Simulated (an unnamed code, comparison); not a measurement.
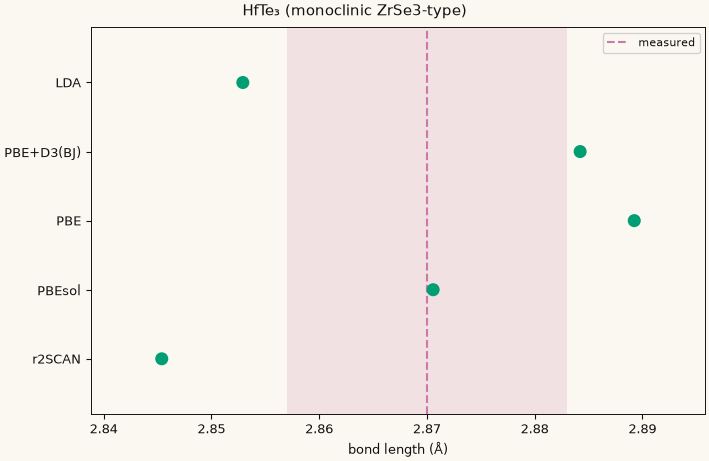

Figure. Distance Te1(e)–Te3(e) (1 around Te1(e); 2.77 Å in the start structure) by several levels of theory beside the measured value for HfTe₃ (monoclinic ZrSe3-type), space group P2_1/m (No. 11). The band shows the stated uncertainty of the measurement.

The measurement: powder XRD, Rietveld refinement; single-phase polycrystalline.

Settings: LDA: 420 eV, k mesh 6×10×4, own relaxed cell; PBE+D3(BJ): 420 eV, k mesh 6×10×4, own relaxed cell; PBE: 420 eV, k mesh 6×10×4, own relaxed cell; PBEsol: 420 eV, k mesh 6×10×4, own relaxed cell; r2SCAN: 500 eV, k mesh 6×10×4, own relaxed cell.

The measured value is 2.870 ± 0.013 Å. Nearest: PBEsol. From nearest to farthest: PBEsol 2.871 (under 0.05 % off); PBE+D3(BJ) 2.884 (+0.5 %); LDA 2.853 (−0.6 %); PBE 2.889 (+0.7 %); r2SCAN 2.845 (−0.9 %) (values in Å). The measurement lies within the span of the levels.

Computed with the unnamed code: density functional and related methods for the ideal system with static nuclei, beside a published experiment.

measurement temperature 295 K.

Note: about the measurement: powder Rietveld refinement with constrained isotropic displacement factors; about the measurement and the calculation: same shorter Te–Te contact in the tellurium chains across the layer surface; site labels differ.

Notes kept with the whole set of runs made for this paper; some concern runs or levels that aren't shown here:
- The PBE+D3(BJ) cell is sensitive to the k mesh: b moves from 3.747 to 3.832 Å between the 4×6×2 mesh of the earlier, looser relaxation and the final 6×10×4 mesh; a still denser mesh was not tried.
- Cells, moduli and phonons were computed without spin-orbit coupling.

Wall times with 8 atoms in the input, where recorded: PBE+D3(BJ) single point, 7.2 s; PBE+D3(BJ) cell relaxation (2 runs), 88 s to 4 min each; PBEsol cell relaxation, 3.1 min; LDA cell relaxation, 3.2 min; r2SCAN cell relaxation, 5.5 min; PBE cell relaxation, 5.9 min. They ran on 4 threads of Intel Xeon Platinum 8488C (Sapphire Rapids). This isn't a like-for-like benchmark. The hosts were shared, and the unnamed code was a development build.
